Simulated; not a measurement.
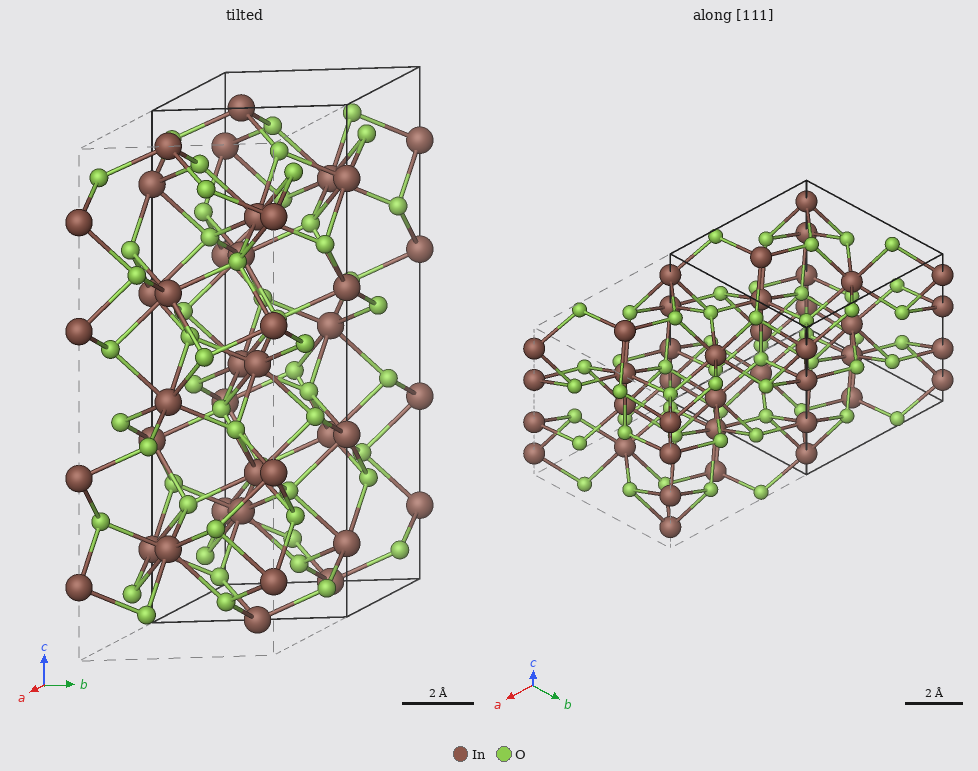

We look at a ball-and-stick model of the crystal slightly off an axis and along [111]. One conventional unit cell is drawn solid; the view covers 2×1×1 cells.

- Chemical formula In2O3.
- The lattice is rhombohedral (trigonal R) and the space group R-3c (No. 167).
- Its structure type: corundum.
- Cell content 12 In, 18 O; Z = 6.
- Each In atom has six O in a distorted octahedral arrangement at about 2.2 to 2.3 Å around it. The coordination shell of O holds four In at about 2.2 to 2.3 Å.
- The bonds build a three-dimensional framework.

The initial geometry was a structure based on an entry of the Crystallography Open Database. It was relaxed at fixed volume with the program, DFT r2SCAN, scalar-relativistic, plane waves, PAW.

At this level of theory the cell isn't at rest (stretched, at -5 GPa), so its distances can differ from those at equilibrium, the more so the softer the solid.

A run of the r2SCAN fixed-volume relaxation behind this (10 atoms in its input) took 65 s on 2 threads of Arm Neoverse V2, with a peak memory of 0.92 GiB. The host was shared with other jobs. The program was a development build.
